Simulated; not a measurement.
# HfSeS: 5 runs along one coordinate

System: HfSeS (P3m1, 3 atoms in the cell).
Method: DFT LDA, scalar-relativistic, plane waves, PAW, no spin polarisation.

The 5 runs differ only in the geometry, by a strain of the cell at fixed fractional positions. Against run 3, the strain is εzz = η. The structure derives from a Materials Project entry.

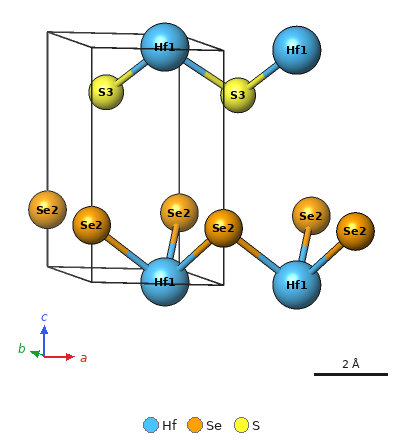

Figure 1. The structure of run 3 (ball-and-stick view of the cell of the calculation, repeated 2 × 1 × 1, seen slightly off an axis; atoms are numbered from 1 in the order of the input).

## Input of run 3
```yaml
crystal:
  lattice:
    - [3.7020407655, 0.0, 0.0]
    - [-1.8510203827, 3.2060613488, 0.0]
    - [0.0, 0.0, 6.5187798391]
  atoms:
    - { symbol: Hf, position: [0.6666666667, 0.3333333333, 0.98812109] }
    - { symbol: Se, position: [0.0, 0.0, 0.24248426] }
    - { symbol: S, position: [0.3333333333, 0.6666666667, 0.76939465] }
basis:
  ecutwfc: 420
kpoints:
  mp_grid: { grid: [9, 9, 6] }
hamiltonian:
  xc: lda
scf:
  occupations: { method: gaussian, width: 0.05 }
output:
  forces: true
  stress: true
  eigenvalues: true
```

Command:
```bash
dft run input.yaml --threads 1 --pin off --max-ram 1228MiB --backend cpu --events-out ev --progress --plain --runs-dir out
```

Lattice vectors (Å) and fractional positions of run 3:
```
   3.702041    0.000000    0.000000
  -1.851020    3.206061    0.000000
   0.000000    0.000000    6.518780
Hf  0.666667  0.333333  0.988121
Se  0.000000  0.000000  0.242484
S   0.333333  0.666667  0.769395
```

Run 4 differs from it as follows:
```diff
-    - [0.0, 0.0, 6.5187798391]
+    - [0.0, 0.0, 6.9900169359]
```

## Results, with one run withheld

| run | strain parameter η (%) | free energy per atom, from the lowest run given (meV) | pressure (GPa) | gap on the mesh (eV) |
| --- | --- | --- | --- | --- |
| 1 | −18.0723 | 127.27 | 11.36 | 0.76 |
| 2 | −10.8434 | 0.00 | 2.54 | 0.82 |
| 3 | 0.0000 | 8.40 | −6.15 | 0.52 |
| 4 | 7.2289 | ? | ? | ? |
| 5 | 10.8434 | 209.37 | −11.30 | 0.11 |

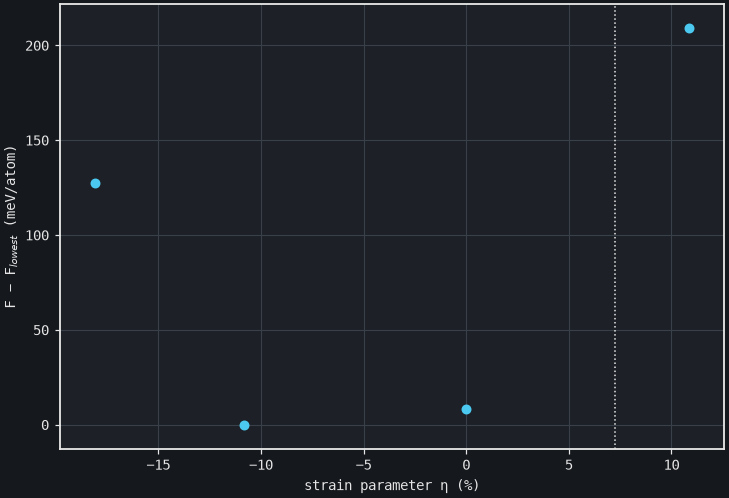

Figure 2. Free energy per atom of the runs given; the dotted line marks run 4.

Estimate the energy of run 4 from the others.

A quadratic polynomial in the coordinate, fitted to the 4 runs given, misses them by at most 6.12 meV per atom. With x = η + 4.5181, it reads F = −20.926 + 1.3734 x + 0.89301 x² (meV per atom). At run 4 it gives 118.44 meV per atom, and the run itself gives 123.79. The fit has its minimum at η = −5.2871 %. The gap on the mesh lies between 0.11 eV (run 5) and 0.82 eV (run 2); run 4 has 0.25 eV. These are gaps of this functional on this mesh, which can miss the band edges; they aren't the measured gap.

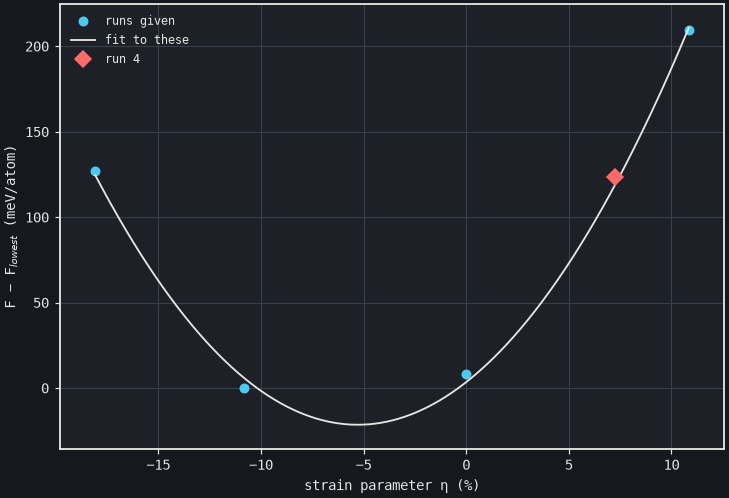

Figure 3. The fit and the withheld run.

## Output, shortened to warnings, some set-up lines, iterations and results (run 4)
```
Basis set: ecut = 420 eV, 1619 PW (Γ)
Symmetry: 6 space group operations
k-points: 62 of 486 (time reversal used)
Initial density: superposition of atomic densities (neutral atoms: chi_scale 0, normalization atom), corrected by the library's trained network
[...]
SCF iter   1: F=—  HF=-21733.516719 eV  |F-HF|=—  |Δ(HF+E_count)|=         —  Δρ=5.97e-3  dr2=5.36e-2  ethr=1.77e-3  ⟨swp⟩=5.4  Hψ=6706  notcnv=0
SCF iter   2: F=—  HF=-21733.506654 eV  |F-HF|=—  |Δ(HF+E_count)|=   1.01e-2  Δρ=2.63e-3  dr2=4.10e-3  ethr=1.12e-4  ⟨swp⟩=2.0  Hψ=2819  notcnv=0  defer=56
SCF iter   3: F=—  HF=-21733.505754 eV  |F-HF|=—  |Δ(HF+E_count)|=   9.01e-4  Δρ=1.35e-3  dr2=1.21e-3  ethr=8.55e-6  ⟨swp⟩=2.0  Hψ=2609  notcnv=0  defer=56
SCF iter   4: F=—  HF=-21733.505589 eV  |F-HF|=—  |Δ(HF+E_count)|=   1.65e-4  Δρ=4.09e-4  dr2=1.87e-4  ethr=2.52e-6  ⟨swp⟩=2.0  Hψ=2608  notcnv=0  defer=56
SCF iter   5: F=—  HF=-21733.505556 eV  |F-HF|=—  |Δ(HF+E_count)|=   3.30e-5  Δρ=1.14e-4  dr2=2.21e-5  ethr=3.90e-7  ⟨swp⟩=2.0  Hψ=2652  notcnv=0  defer=56
SCF iter   6: F=—  HF=-21733.505557 eV  |F-HF|=—  |Δ(HF+E_count)|=   1.40e-6  Δρ=3.75e-5  dr2=2.46e-6  ethr=4.61e-8  ⟨swp⟩=2.0  Hψ=2663  notcnv=0  defer=56
SCF iter   7: F=—  HF=-21733.505558 eV  |F-HF|=—  |Δ(HF+E_count)|=   4.78e-7  Δρ=1.78e-5  dr2=4.26e-7  ethr=5.13e-9  ⟨swp⟩=2.0  Hψ=3230  notcnv=0  defer=56
SCF iter   8: F=-21733.505558 eV  HF=-21733.505558 eV  |F-HF|=5.87e-8  |Δ(HF+E_count)|=   1.70e-7  Δρ=4.60e-6  dr2=3.43e-8  ethr=2.08e-10  ⟨swp⟩=9.1  Hψ=8103  notcnv=0
SCF 1 converged in 8 iterations: F = -21733.505558 eV  dr2 = 3.43e-8
SCF converged after 8 iterations
Free energy (F): -21733.505558 eV
Harris-Foulkes:  -21733.505558 eV  (|F-HF|=5.87e-8)
Internal energy: -21733.505557 eV  (E = F + TS)
E sigma→0 (E₀):  -21733.505557 eV
Entropy (-TS):   -0.000001 eV (-0.000 meV/atom)
Fermi energy:    7.828603 eV
--- Per-component energies (eV) ---
  E_band       = -674.029554
  E_kinetic    = 640.442011
  E_local      = -11676.777154  (includes V_loc(G=0)·N_el)
  E_nonlocal   = -1792.997851
  E_hartree    = 5488.089813
  E_xc         = -493.938218
  E_vxc        = -448.362082  (∫ρ·V_xc dr)
  E_paw        = -9079.297469  (= ΣΔE_a)
  E_vpaw       = 1627.479080  (= ΣTr[D̂ρ^β])
  E_aug_tail   = -0.000605  (compensation charges beyond the density's cutoff)
  E_ewald      = -4823.853885
  E_core_change = 4.827802  (= ΣΔE_core)
  E_smearing   = -0.000001  (= −TS)
  E_closure    = 0.000000  (closes the sum)
  Σ components = -21733.505558   (vs F -21733.505558, Δ=0.00e0)
--- Forces (eV/Å), atoms counted from 1 ---
  atom   1  Hf    -0.00000000     0.00000000     0.13006720
  atom   2  Se    -0.00000000     0.00000000    -1.92535420
  atom   3  S      0.00000000    -0.00000000     1.79515692
  max |Σ_I F_I| component: 1.30e-4 eV/Å
--- Stress (GPa, compression-positive) ---
       -8.229121       0.000000      -0.000000
        0.000000      -8.229121       0.000000
       -0.000000       0.000000     -13.205897
  P = ⅓ Tr σ = -9.8880 GPa (-98.880 kbar)
```

Notes: Spin–orbit coupling is left out, which matters for Hf.

Time and hardware: 5 timed runs behind this (LDA single point; inputs of 3 atoms) took 12 to 15 s of wall time each (median 14 s), on one thread (processor not recorded). The program was a development build.
